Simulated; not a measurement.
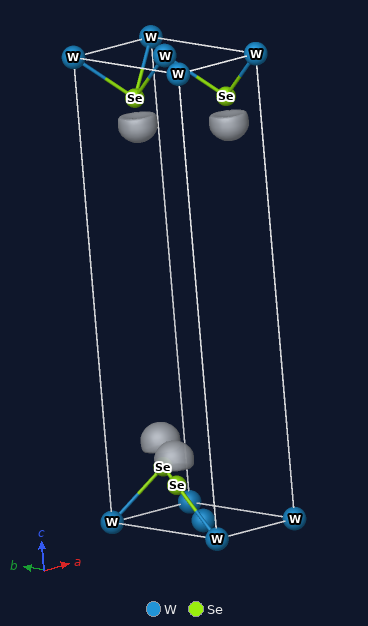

Figure 1: WSe2. Isosurface of the electron localisation function at 0.85 (grey), seen at an oblique angle. Core shells and regions of very low density are left out. Sticks mark near contacts.

Space group P-6m2; a cell that goes back to a database of computed crystals (as listed there, or changed since), not necessarily the ambient phase.

The calculation used DFT r2SCAN, scalar-relativistic, plane waves, PAW.

```
CELL_PARAMETERS angstrom
-3.31436 0.00000 0.00000
0.00000 5.74065 0.00000
1.65718 -2.87032 -16.65868
ATOMIC_POSITIONS crystal
W 0.50000 0.50000 0.00000
W 0.00000 0.00000 0.00000
Se 0.95015 0.28348 0.90030
Se 0.45015 0.78348 0.90030
Se 0.54985 0.88318 0.09970
Se 0.04985 0.38318 0.09970
```

Describe the localisation domains.

The ELF exceeds this value in four lobes on Se, pointing away from the bonds (lone pairs), counted in one cell of 6 atoms. Regions shared between cells count once. Profiles from the grid: W–Se (2.53 Å): the ELF is about 0.55 at the midpoint.

Time and hardware: the r2SCAN single point behind this (6 atoms in its input) took 3.1 min (wall time) on 2 threads of Arm Neoverse V2, with a peak memory of 1.9 GiB. The host was shared with other jobs. The program was a development build.
